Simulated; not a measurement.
Mg₃ZnO₄: single-point calculation

- system: Mg₃ZnO₄ (R-3m, 8 atoms in the cell)
- method: DFT, PBE, plane waves, PAW, no spin polarisation

The structure derives from a Materials Project entry. The geometry comes from this level: r2SCAN (a point of a series of volumes). It belongs to a series of runs on one base structure; here: volume -8%.

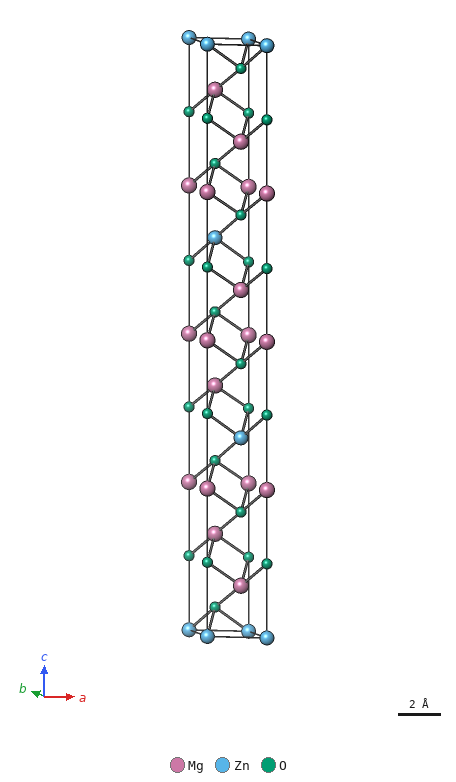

Fig. 1: The input geometry (ball-and-stick view of the cell 3 times as large as that of the calculation, set on its symmetry axes, seen slightly off an axis). An atom can appear more than once, as a periodic image.

**Summary**

- outcome: converged
- space group (tolerance 0.01 Å): R-3m (166)
- electrons treated: 66
- free energy: −11361.6885 eV
- Fermi energy: 12.014 eV
- gap on the k-point mesh: 3.99 eV
- pressure: 21.18 GPa
- largest force (length of the vector): 0.060 eV/Å
- hardware: 2 threads of Arm Neoverse V1, 24 GiB of memory available, shared host
- wall time: 0.84 s (CPU time 1.5 s)
- peak memory: 0.29 GiB

**Notes**

The program warns: the cutoff is below the recommended one.

**The input**
```yaml
crystal:
  lattice:
    - [1.4523034939, 0.8384878131, 9.4685545329]
    - [-1.4523034939, 0.8384878131, 9.4685545329]
    - [0.0, -1.6769756263, 9.4685545329]
  atoms:
    - { symbol: Mg, position: [0.7503125649, 0.7503125649, 0.7503125649] }
    - { symbol: Mg, position: [0.5, 0.5, 0.5] }
    - { symbol: Mg, position: [0.2496874351, 0.2496874351, 0.2496874351] }
    - { symbol: Zn, position: [0.0, 0.0, 0.0] }
    - { symbol: O, position: [0.8748201009, 0.8748201009, 0.8748201009] }
    - { symbol: O, position: [0.623656285, 0.623656285, 0.623656285] }
    - { symbol: O, position: [0.376343715, 0.376343715, 0.376343715] }
    - { symbol: O, position: [0.1251798991, 0.1251798991, 0.1251798991] }
kpoints:
  mp_grid: { grid: [4, 4, 4] }
hamiltonian:
  xc: pbe
scf:
  occupations: { method: fermi_dirac, width: 0.02 }
  n_extra_bands: 6
output:
  forces: true
  stress: true
  eigenvalues: true
basis:
  ecutwfc: 260
```

Launched with:
```bash
dft run input.yaml --threads 2 --pin off --max-ram 3686MiB --backend cpu --events-out ev --progress --plain --runs-dir out
```

**What the program printed**
```
Warning: basis.ecutwfc = 260 eV is below the records' recommended 420 eV, and the density's cutoff is lower with it unless basis.ecutrho_ratio is high enough to keep the records' density cutoff: compare with a run at a higher cutoff
basis.fft_grid_basis auto: the FFT boxes are laid along the combinations [[1, 0, -1], [0, 1, -1], [0, 0, 1]] of the cell's own vectors, 2.905, 2.905 and 9.616 Å long. The dense box has 16×16×54 points. Along the cell's own vectors, as sized, it would have 54×54×54, 11.39 times as many. Of the 12 symmetry operations that the crystal satisfies within crystal.symmetry.tolerance (time reversal apart; of a slab, those that keep its plane) the dense box along the cell's own vectors carries 12, and the one as laid loses 8 of those. basis.fft_grid_basis: typed keeps the cell's own vectors: state it where this run's energies or levels are differenced outside the engine with another run's, or held beside a run that keeps those vectors.
scf.n_extra_bands = 6 over 33 filled bands (N_el = 66.0): the run solves 39 bands
Engine: dft, aarch64-unknown-linux-gnu
Pseudopotentials: kind: paw
Pseudopotential: Mg, paw, valence charge 10, recommended cutoff 420 eV (normal), Mg.paw
Pseudopotential: Zn, paw, valence charge 12, recommended cutoff 420 eV (normal), Zn.paw
Pseudopotential: O, paw, valence charge 6, recommended cutoff 420 eV (normal), O.paw
Functional definition: PBE
  parameter kappa = 0.804
  parameter beta = 0.06672455060314922
  exchange = pbe_x(kappa = kappa, mu = beta*pi^2/3)
  correlation = pbe_c(beta = beta)
Crystal: 8 atoms, lattice volume = 69.181 Å³
Basis set: ecut = 260 eV, 661 PW (Γ), FFT grids on a1−a3, a2−a3, a3, exchange–correlation on 32×32×108 points (8 copies of the dense FFT grid, shifted against one another)
Bands: 39, of which v1, the nominal top of the filled ones, is band 33 counted from 1 (32 counted from 0)
Symmetry: 12 space group operations
Space group: R-3m (ITA 166), of the structure as read, at distance tolerance 4.1e-5 Å
k-points: 13 of 64
Non-local potential: Mg, projectors of the file, l = 0: 3, l = 1: 2, l = 2: 1
Non-local potential: Zn, projectors of the file, l = 0: 2, l = 1: 2, l = 2: 3, l = 3: 1
Non-local potential: O, projectors of the file, l = 0: 2, l = 1: 2, l = 2: 1
PAW form: soft (Blöchl's): semilocal exchange-correlation on the pseudo side does not see the compensation charge
PAW one-centre angular grid: Mg, 110 points (default); XC on 64 Gauss nodes
PAW one-centre angular grid: Zn, 590 points (default); XC on 64 Gauss nodes
PAW one-centre angular grid: O, 110 points (default); XC on 64 Gauss nodes
Initial density: superposition of atomic densities (neutral atoms: chi_scale 0, normalization atom), corrected by the library's trained network
Initial wavefunctions: pseudopotential atomic-orbital guess
Functional: x = pbe(κ = 0.804, μ = 0.2195149727645171), c = pbe(β = 0.06672455060314922)
SCF iter   1: F=—  HF=-11361.857836 eV  |F-HF|=—  |Δ(HF+E_count)|=         —  Δρ=4.75e-2  dr2=4.80e-1  ethr=1.77e-3  ⟨swp⟩=6.5  Hψ=2222  notcnv=0
preconditioner: auto → Resta (q_TF=auto, 2.707 Å⁻¹)  ε∞=4.6  [insulator: Δε(μ)=3.786 eV  Ē_g=15.254 eV  σ=0.020 eV  W_gap=1.00  n_scr=26 (ndim 8)  ℏωp=28.9 eV  f_vac=0.000  D(μ)=0.00/eV (n_scr^D=0)  ε∞_Penn≈4.6]
SCF iter   2: F=—  HF=-11361.670388 eV  |F-HF|=—  |Δ(HF+E_count)|=   1.87e-1  Δρ=1.81e-2  dr2=5.33e-2  ethr=7.27e-4  ⟨swp⟩=2.1  Hψ=925  notcnv=0  defer=24
SCF iter   3: F=—  HF=-11361.686334 eV  |F-HF|=—  |Δ(HF+E_count)|=   1.59e-2  Δρ=7.97e-3  dr2=1.29e-2  ethr=8.07e-5  ⟨swp⟩=2.0  Hψ=537  notcnv=0  defer=24
SCF iter   4: F=—  HF=-11361.688795 eV  |F-HF|=—  |Δ(HF+E_count)|=   2.46e-3  Δρ=1.58e-3  dr2=1.04e-3  ethr=1.95e-5  ⟨swp⟩=2.0  Hψ=750  notcnv=0  defer=24
SCF iter   5: F=—  HF=-11361.688383 eV  |F-HF|=—  |Δ(HF+E_count)|=   4.11e-4  Δρ=2.66e-4  dr2=2.06e-5  ethr=1.58e-6  ⟨swp⟩=2.0  Hψ=704  notcnv=0  defer=24
SCF iter   6: F=—  HF=-11361.688461 eV  |F-HF|=—  |Δ(HF+E_count)|=   7.73e-5  Δρ=7.53e-5  dr2=1.45e-6  ethr=3.12e-8  ⟨swp⟩=2.0  Hψ=736  notcnv=0  defer=24
SCF iter   7: F=—  HF=-11361.688461 eV  |F-HF|=—  |Δ(HF+E_count)|=   6.56e-8  Δρ=1.35e-5  dr2=1.08e-7  ethr=2.19e-9  ⟨swp⟩=2.0  Hψ=912  notcnv=0  defer=24
SCF iter   8: F=-11361.688461 eV  HF=-11361.688461 eV  |F-HF|=2.23e-9  |Δ(HF+E_count)|=   1.19e-8  Δρ=4.27e-6  dr2=9.68e-9  ethr=1.52e-10  ⟨swp⟩=8.5  Hψ=1904  notcnv=0
SCF 1 converged in 8 iterations: F = -11361.688461 eV  dr2 = 9.68e-9
  greatest PAW one-centre occupation: 1.002 electrons in one spin orbital (limit 2), on the Mg atom at site 2 (counted from 0), in its partial waves of l = 1
```

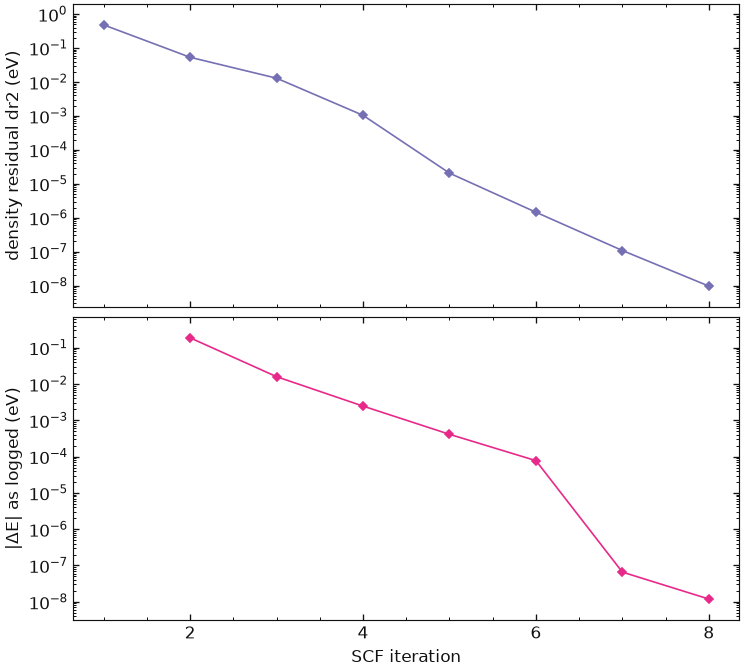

Fig. 2: Convergence of the self-consistent field: density residual dr2 and size of the energy change against the SCF iteration. The residual falls at every step.

```
SCF converged after 8 iterations
Free energy (F): -11361.688461 eV
Harris-Foulkes:  -11361.688461 eV  (|F-HF|=2.23e-9)
Internal energy: -11361.688461 eV  (E = F + TS)
E sigma→0 (E₀):  -11361.688461 eV
Fermi energy:    12.013877 eV
--- Per-component energies (eV) ---
  E_band       = -726.285368
  E_kinetic    = 1114.911592
  E_local      = -6300.777231  (includes V_loc(G=0)·N_el)
  E_nonlocal   = 1084.485834
  E_hartree    = 2292.612337
  E_xc         = -537.516199
  E_vxc        = -565.150405  (∫ρ·V_xc dr)
  E_paw        = -3344.942027  (= ΣΔE_a)
  E_vpaw       = -644.996381  (= ΣTr[D̂ρ^β])
  E_aug_tail   = 0.017567  (compensation charges beyond the density's cutoff)
  E_ewald      = -5670.480334
  E_smearing   = -0.000000  (= −TS)
  E_closure    = 0.000000  (closes the sum)
  Σ components = -11361.688461   (vs F -11361.688461, Δ=0.00e0)
--- Forces (eV/Å), atoms counted from 1 ---
  atom   1  Mg    -0.00000000     0.00000000    -0.00359380
  atom   2  Mg     0.00000000    -0.00000000     0.00000000
  atom   3  Mg     0.00000000    -0.00000000     0.00359380
  atom   4  Zn    -0.00000000     0.00000000     0.00000000
  atom   5  O      0.00000000    -0.00000000     0.00296941
  atom   6  O     -0.00000000     0.00000000    -0.06046848
  atom   7  O      0.00000000    -0.00000000     0.06046848
  atom   8  O     -0.00000000     0.00000000    -0.00296941
  max |Σ_I F_I| component: 1.56e-17 eV/Å
--- Stress (GPa, compression-positive) ---
       21.541809       0.000000       0.000000
        0.000000      21.541809       0.000000
        0.000000       0.000000      20.466601
  P = ⅓ Tr σ = 21.1834 GPa (211.834 kbar)
--- Band table (eV; the first three rows and the last of 13) ---
  k-point 0: bands = ["-62.5549", "-62.5537", "-62.5135", "-29.3603", "-29.3210", "-29.2771", "-29.2771", "-29.2732", "-29.2732", "-29.2657", "-29.2349", "-29.2349", "-8.5113", "-7.7876", "-7.7078", "-6.8706", "3.5225", "4.7092", "4.7092", "5.4318", "5.4318", "5.5569", "6.7183", "6.8960", "9.0217", "9.0217", "9.0245", "9.0245", "9.4295", "9.4737", "9.4737", "9.9623", "9.9623", "13.9902", "16.8195", "16.8279", "17.7684", "22.7063", "22.8482"]
  k-point 1: bands = ["-62.5498", "-62.5490", "-62.5091", "-29.3369", "-29.3178", "-29.3127", "-29.3093", "-29.2845", "-29.2817", "-29.2663", "-29.2574", "-29.2406", "-7.8798", "-7.4024", "-7.2166", "-6.6900", "4.1924", "4.4496", "4.8556", "4.8661", "5.3986", "5.8661", "6.0996", "6.7554", "7.1268", "7.5515", "8.1451", "8.5690", "8.6282", "8.6378", "9.1300", "9.6029", "9.7620", "16.2262", "18.3476", "18.9767", "19.7651", "21.1950", "21.6827"]
  k-point 2: bands = ["-62.5452", "-62.5451", "-62.5052", "-29.3673", "-29.3578", "-29.3341", "-29.3096", "-29.2929", "-29.2911", "-29.2894", "-29.2589", "-29.2468", "-7.0169", "-6.9802", "-6.6950", "-6.5840", "3.4570", "4.5272", "4.7766", "4.7834", "5.0952", "5.3487", "5.7100", "5.7426", "6.4173", "7.3934", "7.8455", "7.9430", "8.3212", "8.3507", "8.7678", "9.4348", "9.6800", "17.7301", "17.8220", "18.8647", "19.4271", "20.8716", "20.9970"]
  k-point 12: bands = ["-62.5545", "-62.5538", "-62.5133", "-29.3554", "-29.3298", "-29.2739", "-29.2739", "-29.2738", "-29.2738", "-29.2657", "-29.2332", "-29.2332", "-8.4176", "-8.1491", "-7.2723", "-7.0394", "3.6789", "4.7093", "4.7093", "5.2296", "5.4371", "5.4371", "6.1801", "8.3857", "8.4866", "8.9302", "8.9302", "9.2540", "9.2540", "9.3471", "9.3471", "9.9989", "9.9989", "14.5163", "15.8214", "17.3076", "17.8388", "22.4275", "22.9349"]
```

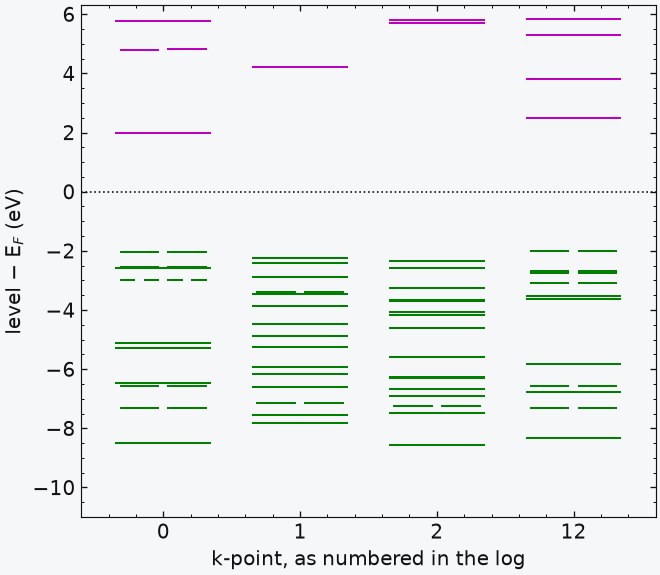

Fig. 3: Kohn–Sham levels near the Fermi level (dotted) at the few k-points that the log prints; levels within 0.02 eV of each other stand side by side. Among these points the highest filled and lowest empty levels are 3.99 eV apart, which is the gap on the mesh.
